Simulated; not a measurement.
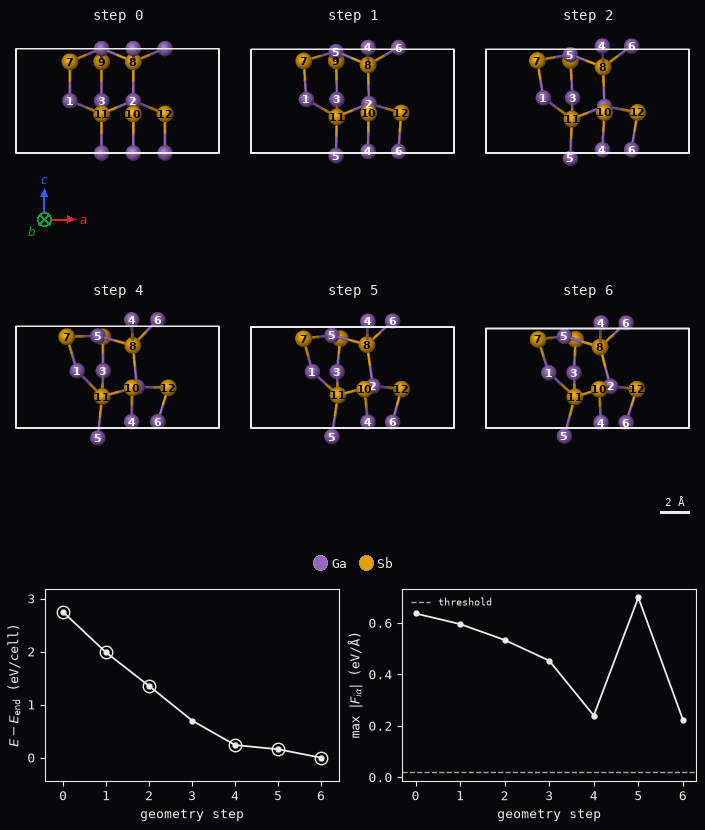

Frames of a relaxation of a wire of composition GaSb, marked on the history of the run. A ball-and-stick model of the cell of the calculation, with the vacuum cut short, seen along the b axis.

Case: wire along [0 0 1], 12 atoms a period.

All numbers below come from DFT PBE, scalar-relativistic, plane waves, PAW.

Input file:
```yaml
crystal:
  lattice:
    - [15.6, 0.0, 0.0]
    - [0.0, 15.6, 0.0]
    - [0.0, 0.0, 7.2162039367]
  atoms:
    - { symbol: Ga, position: [0.2894325902, 0.4594762831, 0.5003538061], spin: 0.3 }
    - { symbol: Ga, position: [0.5701891366, 0.4594762831, 0.5003538061], spin: 0.3 }
    - { symbol: Ga, position: [0.4298108634, 0.7026185845, 0.5003538061], spin: 0.3 }
    - { symbol: Ga, position: [0.5701891366, 0.2973814155, 0.0003538061], spin: 0.3 }
    - { symbol: Ga, position: [0.4298108634, 0.5405237169, 0.0003538061], spin: 0.3 }
    - { symbol: Ga, position: [0.7105674098, 0.5405237169, 0.0003538061], spin: 0.3 }
    - { symbol: Sb, position: [0.2894325902, 0.4594762831, 0.8745461939], spin: 0.3 }
    - { symbol: Sb, position: [0.5701891366, 0.4594762831, 0.8745461939], spin: 0.3 }
    - { symbol: Sb, position: [0.4298108634, 0.7026185845, 0.8745461939], spin: 0.3 }
    - { symbol: Sb, position: [0.5701891366, 0.2973814155, 0.3745461939], spin: 0.3 }
    - { symbol: Sb, position: [0.4298108634, 0.5405237169, 0.3745461939], spin: 0.3 }
    - { symbol: Sb, position: [0.7105674098, 0.5405237169, 0.3745461939], spin: 0.3 }
basis:
  ecutwfc: 420
kpoints:
  mp_grid: { grid: [1, 1, 8] }
hamiltonian:
  xc: pbe
scf:
  occupations: { method: gaussian, width: 0.05 }
output:
  forces: true
  stress: true
  eigenvalues: true
  populations: true
  write_density: true
  write_potential: true
  elf: true
  volumetric_format: npy
magnetization:
  spin_polarized: true
relax:
  adjacent_minimum: "off"
  f_tol: 0.02
  max_steps: 45
  cell: { fix: [a, b, alpha, beta, gamma], stress_tol: 0.03 }
```

Run as
```bash
dft run input.yaml --threads 4 --pin off --max-ram 11264MiB --backend cpu --events-out ev --progress --plain --runs-dir out
```

Q: What happens along the run?

A: The run was cut off at its time limit before it had confirmed the relaxation, so the last structure need not be the relaxed one. The largest moves relative to the centre of the atoms, 0.80 Å, are those of Ga2 and Ga5. By element the largest moves are Ga 0.80 Å, Sb 0.49 Å. Along the periodic axis the drawn cell goes c 7.216 → 6.879 Å (−4.7 %). Some distances before and after: Ga2–Sb11 2.687 → 2.930 Å, Ga1–Sb7 2.700 → 2.485 Å, Ga3–Sb9 2.700 → 2.485 Å, Ga2–Sb8 2.700 → 2.837 Å. Among the angles between lasting bonds that change: Sb10–Ga2–Sb12 109.2° → 152.5°, Sb7–Ga1–Sb11 109.7° → 150.6°, Ga2–Sb12–Ga6 109.7° → 72.7°. The energy falls by 2.746 eV per cell of the calculation in 6 geometry steps. The largest force component goes from 0.64 to 0.22 eV/Å. The program noted that the starting moments weren't kept. The run took 11 min on 4 threads of Intel(R) Xeon(R) Platinum 8375C CPU @ 2.90GHz (Ice Lake), on a shared host, peak memory 4.3 GiB. From step 0 to 1: Sb atoms move most (0.20 Å), energy −0.762 eV per cell of the calculation. From step 1 to 2: Ga atoms move most (0.20 Å), energy −0.632 eV per cell of the calculation. From step 2 to 4: Ga atoms move most (0.39 Å), energy −1.114 eV per cell of the calculation. From step 4 to 5: Sb atoms move most (0.20 Å), energy −79.6 meV per cell of the calculation. From step 5 to 6: Ga atoms move most (0.20 Å), energy −0.158 eV per cell of the calculation.

```csv
step,"E − E(0), meV/atom","largest force component, eV/Å"
0,0.00,0.6371
1,-63.48,0.5960
2,-116.16,0.5341
3,-170.44,0.4538
4,-208.96,0.2405
5,-215.59,0.6993
6,-228.80,0.2246
```
